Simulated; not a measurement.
Ag: geometry relaxation (part 2 of 3)

The same run, continued: Ag (8 atoms in the cell); DFT PBE, scalar-relativistic, plane waves, PAW, no spin polarisation; cutoff 420 eV, 1×1×13 k-mesh, Gaussian smearing of 0.05 eV. The structure derives from an entry of the Crystallography Open Database. It belongs to a series of runs on one base structure; here: wire along [0 0 1], 8 atoms a period.

Geometry of the input (Å; fractional positions):
```
13.1000  0.0000  0.0000
0.0000  13.4000  0.0000
0.0000  0.0000  4.1472
Ag 0.3417  0.6547  0.0000
Ag 0.6583  0.3453  0.0000
Ag 0.6583  0.6547  0.0000
Ag 0.3417  0.5000  0.5000
Ag 0.6583  0.5000  0.5000
Ag 0.5000  0.3453  0.5000
Ag 0.5000  0.6547  0.5000
Ag 0.5000  0.5000  0.0000
```

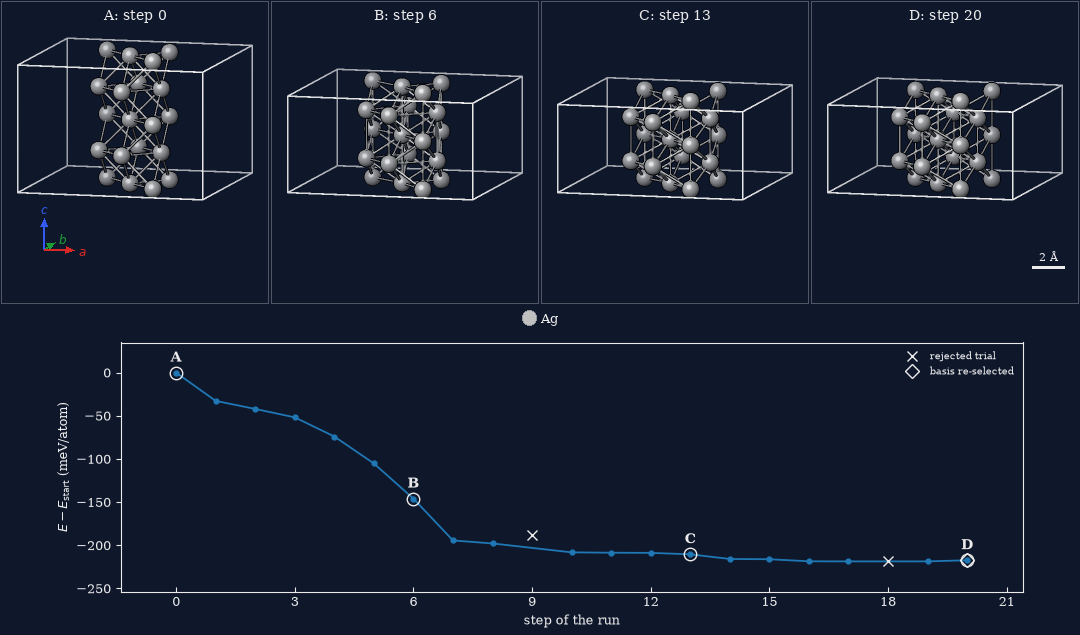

Frames of the relaxation (ball-and-stick view of the 2 repeat of the cell, with the vacuum cut short, seen slightly off an axis) above the curves, on which the letters mark them (the first geometry is step 0 here and step 1 in the log).

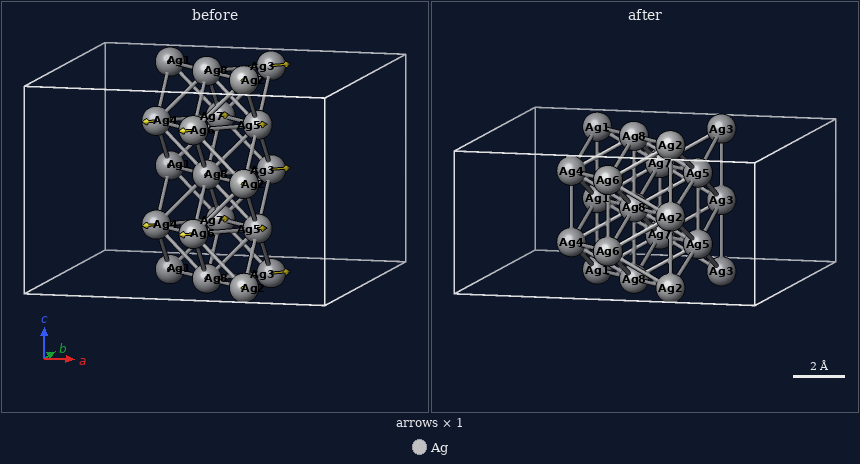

Before (left) and after (right) the relaxation, at one scale (ball-and-stick view of the 2 repeat of the cell, with the vacuum cut short, seen slightly off an axis). The yellow arrows give the displacements (without the part carried along by the change of the cell), at true length. After 19 geometry steps the energy has fallen by 219 meV per atom. The largest force component goes from 0.53 to 0.00047 eV/Å. The line search rejected the trial steps at points 9, 18 (counted from 0) and went back. Ag3 moves most relative to the cell: 0.92 Å. Along the periodic axis the drawn cell goes c 8.294 → 5.706 Å (−31.2 %). Among the contacts that change: Ag1–Ag1 4.147 → 2.853 Å, Ag4–Ag7 2.932 → 4.078 Å, Ag3–Ag8 2.932 → 3.994 Å, Ag3–Ag5 2.932 → 2.841 Å. New near contacts form: Ag1–Ag1 (4.15 → 2.85 Å), Ag2–Ag2 (4.15 → 2.85 Å), Ag3–Ag3 (4.15 → 2.85 Å), Ag4–Ag4 (4.15 → 2.85 Å). Near contacts open: Ag3–Ag8 (2.93 → 3.99 Å), Ag4–Ag7 (2.93 → 4.08 Å), Ag5–Ag6 (2.93 → 4.08 Å). Among the angles that change: Ag4–Ag1–Ag7 60.0° → 90.8°, Ag2–Ag6–Ag2 90.0° → 59.8°, Ag2–Ag6–Ag8 120.0° → 90.3°. A last SCF at the same geometry on a re-selected plane-wave basis shifts the energy by +1.3 meV per atom. (Atoms are counted from 1 in the order of the input.)

```
basis re-selected at this cell: Δ(F+E_penalty+E_count) = +1.037e-2 eV, ΔP = -0.014 GPa vs the last step (what re-selecting the basis moved, of the pressure what is left beyond the Pulay correction that the steps carried, after the strain that the cell walked since its last selection, with what the two solves' SCF thresholds leave and, on support functions, any second-order correction that the steps lacked; it is no measure of the basis error at this ecutwfc). The dense FFT grid was sized anew with the basis: this SCF ran on 90×90×20 points, the steps before it on 90×90×30, so part of this shift can come from that change (see relax.cell in the input reference). This SCF's stress stands 2.23e-2 GPa from its target on what of the cell is left free (relax.cell.stress_tol is 3.00e-2 GPa) and its largest allowed force component is 4.68e-4 eV/Å (relax.f_tol is 2.00e-2 eV/Å): within both
WARN: The output density's exchange-correlation potential varies sharply where the density is thin. Do not read a vacuum level from v_tot or v_xc, or from such a field of the output density. On a cell that repeats whose density bears no net charge and no dipole along the vacuum's axis use v_es (v_loc + v_h of the components); under efield.dipole_correction with no amplitude use v_es + v_field, which holds any external_charges[].barrier, or the levels of the report's work_function block, which leave it out; under a non-zero efield.amplitude the vacuum is tilted and has no level; on a cell that repeats and bears such a dipole with no correction it is tilted too, and efield.dipole_correction with no amplitude gives each side of its ramp a level where efield: is served; in a cell that repeats whose density bears a net charge (total_charge, or a fill off its count) it is curved and has none; of a slab under crystal.periodic whose density bears no net charge use v_es, which has a level on each side, short of where the two are joined; of another it falls or rises all the way out and has none; of a slab beside external_charges read slab_vacuum_level instead, which it has where they leave it neutral. The grid or the basis barely resolves most such structure, and the values can differ between equally converged runs; as a rule a tighter scf.convergence.dr2_threshold does not remove it. Where the density itself ripples (under the LDA too) a higher basis.ecutwfc lessens it. The files hold the spikes' plane waves up to the density's cutoff. Files: v_tot_of_output_density and the like, and their columns of v_z.tsv (output.write_potential); v_xc_of_output_density and the like, and their columns of v_comp_z.tsv (output.write_potential_components). Measured: with its Gaussian average of σ = 0.25 Å subtracted twice, the exchange-correlation potential is over 0.1 eV at 12160 of the grid points where the equally averaged density (valence and model cores) is under 1e-3 e/Å³, and 1.65 eV at the most among them, at an averaged density of 1.1e-6 e/Å³. The input density's (outcome.potential() and, of a run that writes arrays, v_tot and v_xc) is over 0.1 eV, so measured, at 12156 points of its own thin density, 1.68 eV at the most. See output.write_potential in the manual, Limitations
SCF converged after 10 iterations
Free energy (F): -60720.631904 eV
Harris-Foulkes:  -60720.631904 eV  (|F-HF|=3.64e-11)
Internal energy: -60720.631899 eV  (E = F + TS)
E sigma→0 (E₀):  -60720.631901 eV
Entropy (-TS):   -0.000005 eV (-0.001 meV/atom)
Fermi energy:    1.594939 eV
--- Per-component energies (eV) ---
  E_band       = -4210.120315
  E_kinetic    = 4219.389426
  E_local      = -93274.797552  (includes V_loc(G=0)·N_el)
  E_nonlocal   = 644.920436
  E_hartree    = 44686.848550
  E_xc         = -1472.304744
  E_vxc        = -1869.499532  (∫ρ·V_xc dr)
  E_paw        = -31222.639228  (= ΣΔE_a)
  E_vpaw       = -3303.833191  (= ΣTr[D̂ρ^β])
  E_aug_tail   = 0.002532  (compensation charges beyond the density's cutoff)
  E_ewald      = 15697.948682
  E_smearing   = -0.000005  (= −TS)
  E_closure    = 0.000000  (closes the sum)
  Σ components = -60720.631904   (vs F -60720.631904, Δ=0.00e0)
--- Forces (eV/Å), atoms counted from 1 ---
  atom   1  Ag     0.00003528     0.00026955     0.00000000
  atom   2  Ag    -0.00001411    -0.00020590     0.00000000
  atom   3  Ag     0.00020053    -0.00008308     0.00000000
  atom   4  Ag     0.00022297    -0.00023374     0.00000000
  atom   5  Ag     0.00016916    -0.00004500     0.00000000
  atom   6  Ag    -0.00046796     0.00030148     0.00000000
  atom   7  Ag     0.00012585     0.00012814     0.00000000
  atom   8  Ag    -0.00027210    -0.00013175     0.00000000
  max |Σ_I F_I| component: 3.91e-7 eV/Å
--- Stress (GPa, compression-positive) ---
       -0.029888       0.003579      -0.000000
        0.003579      -0.023520      -0.000000
       -0.000000      -0.000000      -0.022284
  P = ⅓ Tr σ = -0.0252 GPa (-0.252 kbar)
--- Band table (eV; the first three rows and the last of 7) ---
  k-point 0: bands = ["-90.2235", "-90.0518", "-90.0501", "-89.9657", "-89.9630", "-89.9198", "-89.9029", "-89.9027", "-53.7272", "-53.7119", "-53.6586", "-53.5746", "-53.5592", "-53.5109", "-53.5032", "-53.5003", "-53.4942", "-53.4755", "-53.4568", "-53.4498", "-53.4273", "-53.4228", "-53.4203", "-53.3996", "-53.3892", "-53.3800", "-53.3765", "-53.3739", "-53.3642", "-53.3614", "-53.3576", "-53.3574", "-4.8509", "-4.2684", "-4.1404", "-4.0915", "-3.9900", "-3.8990", "-3.8321", "-3.7944", "-3.6075", "-3.2003", "-3.0708", "-3.0523", "-3.0166", "-2.8948", "-2.8604", "-2.8258", "-2.6105", "-2.5772", "-2.5728", "-2.5352", "-2.5132", "-2.3065", "-2.2977", "-2.2632", "-2.1904", "-1.9569", "-1.9464", "-1.8968", "-1.8602", "-1.8581", "-1.7537", "-1.7242", "-1.6694", "-1.6138", "-1.5065", "-1.4812", "-1.3874", "-1.3487", "-1.3369", "-1.2599", "-1.2525", "-1.1032", "-1.1030", "0.0076", "0.5611", "0.9535", "2.3971", "2.4732", "2.7012", "2.9197", "4.2425", "4.6984", "4.9679", "5.5805", "5.8011", "6.3428", "6.3898", "6.5994", "7.3993", "7.5542"]
  k-point 1: bands = ["-90.2231", "-90.0513", "-90.0497", "-89.9653", "-89.9626", "-89.9194", "-89.9025", "-89.9023", "-53.7264", "-53.7112", "-53.6648", "-53.5736", "-53.5582", "-53.5103", "-53.5094", "-53.5064", "-53.4938", "-53.4747", "-53.4560", "-53.4493", "-53.4288", "-53.4277", "-53.4254", "-53.3989", "-53.3886", "-53.3860", "-53.3762", "-53.3741", "-53.3646", "-53.3635", "-53.3621", "-53.3604", "-4.7325", "-4.1692", "-4.0581", "-4.0066", "-3.9326", "-3.7996", "-3.7369", "-3.6878", "-3.5041", "-3.1976", "-3.0519", "-3.0367", "-3.0244", "-2.9097", "-2.8519", "-2.8446", "-2.7260", "-2.6190", "-2.6023", "-2.5631", "-2.4697", "-2.4430", "-2.3328", "-2.2639", "-2.2073", "-2.0342", "-1.9906", "-1.9379", "-1.8851", "-1.8578", "-1.7698", "-1.7425", "-1.6881", "-1.6462", "-1.4957", "-1.4762", "-1.4343", "-1.3928", "-1.3727", "-1.2559", "-1.1949", "-1.1589", "-1.1416", "0.1658", "0.7229", "1.0880", "2.5618", "2.6145", "2.9286", "3.1164", "4.4261", "4.8600", "5.1107", "5.6873", "5.9037", "6.4483", "6.4979", "6.7079", "7.5180", "7.6610"]
  k-point 2: bands = ["-90.2220", "-90.0502", "-90.0485", "-89.9642", "-89.9615", "-89.9183", "-89.9015", "-89.9013", "-53.7240", "-53.7092", "-53.6816", "-53.5712", "-53.5556", "-53.5261", "-53.5229", "-53.5089", "-53.4927", "-53.4727", "-53.4543", "-53.4483", "-53.4447", "-53.4422", "-53.4255", "-53.4013", "-53.3972", "-53.3873", "-53.3775", "-53.3770", "-53.3766", "-53.3747", "-53.3630", "-53.3604", "-4.4231", "-3.9054", "-3.8745", "-3.8450", "-3.7871", "-3.5665", "-3.5006", "-3.4084", "-3.2887", "-3.2087", "-3.0860", "-3.0240", "-2.9640", "-2.9415", "-2.8972", "-2.8454", "-2.7446", "-2.7227", "-2.6558", "-2.5926", "-2.5091", "-2.4982", "-2.4306", "-2.3286", "-2.3005", "-2.1235", "-2.1055", "-2.0332", "-1.9875", "-1.9022", "-1.8863", "-1.7765", "-1.7694", "-1.6852", "-1.5872", "-1.5429", "-1.4742", "-1.4616", "-1.4060", "-1.3264", "-1.2189", "-0.9949", "-0.9321", "0.5608", "1.1394", "1.4587", "2.9860", "3.0032", "3.5423", "3.6722", "4.9304", "5.3171", "5.5205", "6.0081", "6.2137", "6.7650", "6.8200", "7.0341", "7.8628", "7.9811"]
  k-point 6: bands = ["-90.2165", "-90.0447", "-90.0432", "-89.9588", "-89.9560", "-89.9131", "-89.8963", "-89.8961", "-53.7607", "-53.7150", "-53.7012", "-53.6019", "-53.5990", "-53.5670", "-53.5449", "-53.5205", "-53.5176", "-53.5041", "-53.4877", "-53.4772", "-53.4656", "-53.4636", "-53.4488", "-53.4275", "-53.4255", "-53.4124", "-53.3954", "-53.3830", "-53.3796", "-53.3788", "-53.3618", "-53.3595", "-4.1186", "-4.0530", "-4.0017", "-3.9735", "-3.9210", "-3.8394", "-3.5602", "-3.5283", "-3.4752", "-3.3899", "-3.3393", "-3.1728", "-3.0987", "-2.9699", "-2.8879", "-2.8198", "-2.7209", "-2.6371", "-2.5712", "-2.3581", "-2.2502", "-2.0381", "-2.0041", "-1.9583", "-1.9299", "-1.7322", "-1.7245", "-1.6681", "-1.6630", "-1.6159", "-1.5684", "-1.4986", "-1.4850", "-1.4404", "-1.3082", "-1.2463", "-1.1827", "-1.1496", "-1.0818", "-1.0585", "1.2143", "2.2612", "2.5907", "2.9073", "3.4018", "4.1726", "4.5184", "4.6423", "5.2992", "6.1946", "6.6505", "6.6724", "6.7993", "7.5025", "7.5354", "7.8680", "8.4760", "8.6288", "9.0497", "9.3027"]
--- Relaxed structure (20 steps of the walk, 18 accepted, 1 SCFs on fresh bases) ---
  F+E_penalty+E_count = -60720.63190392 eV   max|allowed force component| = 4.679e-4 eV/Å   (the final SCF, on the basis selected at the relaxed cell)
  cell:  # Å, volume = 500.8507 Å³
    - [13.1, 9.602754963056709e-113, 0.0]
    - [9.822665382058008e-113, 13.4, 0.0]
    - [0.0, 0.0, 2.8532000130177004]
  atoms:
    - { symbol: Ag, position: [0.33590021251982166, 0.6446799499207745, 0.0] }
    - { symbol: Ag, position: [0.648440235881485, 0.33990061611616923, 0.0] }
    - { symbol: Ag, position: [0.707979165668504, 0.7037645455949276, 0.0] }
    - { symbol: Ag, position: [0.3052698066849178, 0.46187860993253543, 0.5] }
    - { symbol: Ag, position: [0.6845338621517996, 0.5218811445886303, 0.5] }
    - { symbol: Ag, position: [0.46154094081614006, 0.3095030238014837, 0.5] }
    - { symbol: Ag, position: [0.5219755276614034, 0.6803837080471667, 0.5] }
    - { symbol: Ag, position: [0.4926495111159285, 0.4927538749983128, 0.0] }
--- Löwdin populations: 8 sites ---
  site symbol       q [e]
     0     Ag     18.9288
     1     Ag     18.9288
     2     Ag     18.9636
     3     Ag     18.9224
     4     Ag     18.8849
     5     Ag     18.9225
     6     Ag     18.8848
     7     Ag     18.8941
  spilling = 0.004408 (of n_electrons = 152.000000)
```

## File populations.tsv
```
# site	symbol	l	j	q
# orbitals = lowdin
# n_electrons = 152.000000
# spilling = 0.004408
0	Ag	0_4S	-	1.995447
0	Ag	0_5S	-	1.030004
0	Ag	1_4P	-	5.998065
0	Ag	2_4D	-	9.905280
1	Ag	0_4S	-	1.995446
1	Ag	0_5S	-	1.029971
1	Ag	1_4P	-	5.998065
1	Ag	2_4D	-	9.905278
2	Ag	0_4S	-	1.995856
2	Ag	0_5S	-	1.057846
2	Ag	1_4P	-	5.997736
2	Ag	2_4D	-	9.912133
3	Ag	0_4S	-	1.995521
3	Ag	0_5S	-	1.016131
3	Ag	1_4P	-	5.997984
3	Ag	2_4D	-	9.912797
4	Ag	0_4S	-	1.994376
4	Ag	0_5S	-	0.995670
4	Ag	1_4P	-	5.998358
4	Ag	2_4D	-	9.896512
5	Ag	0_4S	-	1.995520
5	Ag	0_5S	-	1.016225
5	Ag	1_4P	-	5.997983
5	Ag	2_4D	-	9.912783
6	Ag	0_4S	-	1.994377
6	Ag	0_5S	-	0.995565
6	Ag	1_4P	-	5.998357
6	Ag	2_4D	-	9.896527
7	Ag	0_4S	-	1.993058
7	Ag	0_5S	-	1.016969
7	Ag	1_4P	-	5.998544
7	Ag	2_4D	-	9.885537
```

## Trajectory as extended XYZ (Å, eV, eV/Å), 21 frames, from step=1 to step=21
```
8
Lattice="13.1000 0.0000 0.0000 0.0000 13.4000 0.0000 0.0000 0.0000 4.1472" Properties=species:S:1:pos:R:3:forces:R:3 step=1 energy=-60718.89341 pressure_GPa=-0.98
Ag    4.4764    8.7736    0.0000    0.2836  -0.2181   0.0000
Ag    8.6236    4.6264    0.0000   -0.2170   0.2846   0.0000
Ag    8.6236    8.7736    0.0000   -0.4633  -0.4641   0.0000
Ag    4.4764    6.7000    2.0736    0.5259   0.2018   0.0000
Ag    8.6236    6.7000    2.0736   -0.1523  -0.0045   0.0000
Ag    6.5500    4.6264    2.0736    0.2014   0.5269   0.0000
Ag    6.5500    8.7736    2.0736   -0.0046  -0.1531   0.0000
Ag    6.5500    6.7000    0.0000   -0.1737  -0.1735   0.0000
8
Lattice="13.1000 0.0000 0.0000 0.0000 13.4000 0.0000 0.0000 0.0000 4.0195" Properties=species:S:1:pos:R:3:forces:R:3 step=2 energy=-60719.15476 pressure_GPa=0.14
Ag    4.5509    8.7586    0.0000   -0.0500   0.0678   0.0000
Ag    8.6094    4.7017    0.0000    0.0680  -0.0497   0.0000
Ag    8.4915    8.6413    0.0000    0.0880   0.0882   0.0000
Ag    4.5916    6.7354    2.0097   -0.3106  -0.0027   0.0000
Ag    8.5932    6.6965    2.0097    0.2774   0.0133   0.0000
Ag    6.5858    4.7422    2.0097   -0.0024  -0.3108   0.0000
Ag    6.5461    8.7427    2.0097    0.0132   0.2772   0.0000
Ag    6.5051    6.6552    0.0000   -0.0837  -0.0832   0.0000
8
Lattice="13.1000 0.0000 0.0000 0.0000 13.4000 0.0000 0.0000 0.0000 3.9429" Properties=species:S:1:pos:R:3:forces:R:3 step=3 energy=-60719.22942 pressure_GPa=0.00
Ag    4.5269    8.7860    0.0000   -0.0341   0.0256   0.0000
Ag    8.6374    4.6782    0.0000    0.0256  -0.0341   0.0000
Ag    8.5004    8.6505    0.0000    0.0691   0.0695   0.0000
Ag    4.5411    6.7394    1.9715   -0.1216  -0.0145   0.0000
Ag    8.6492    6.6887    1.9715    0.0687  -0.0031   0.0000
Ag    6.5903    4.6918    1.9715   -0.0140  -0.1219   0.0000
Ag    6.5380    8.7985    1.9715   -0.0031   0.0687   0.0000
Ag    6.4902    6.6403    0.0000    0.0095   0.0098   0.0000
8
Lattice="13.1000 0.0000 0.0000 0.0000 13.4000 0.0000 0.0000 0.0000 3.7356" Properties=species:S:1:pos:R:3:forces:R:3 step=4 energy=-60719.30748 pressure_GPa=-0.11
Ag    4.4493    8.8133    0.0000   -0.0054   0.0173   0.0000
Ag    8.6668    4.6022    0.0000    0.0177  -0.0054   0.0000
Ag    8.6124    8.7645    0.0000   -0.1098  -0.1102   0.0000
Ag    4.4460    6.7013    1.8678    0.0842  -0.0181   0.0000
Ag    8.6920    6.6877    1.8678    0.0864  -0.0510   0.0000
Ag    6.5546    4.5960    1.8678   -0.0177   0.0854   0.0000
Ag    6.5351    8.8414    1.8678   -0.0514   0.0861   0.0000
Ag    6.5173    6.6671    0.0000   -0.0040  -0.0041   0.0000
```

Time and hardware: the PBE cell relaxation behind this (8 atoms in its input) needed 5.8 min of wall time on 4 threads of Intel Xeon at 2.7 GHz, with a peak memory of 1.7 GiB. The command was `dft run input.yaml --threads 4 --pin off --max-ram 11264MiB --backend cpu --events-out ev --progress --plain --runs-dir out`. The host was shared with other jobs. The program was a development build.
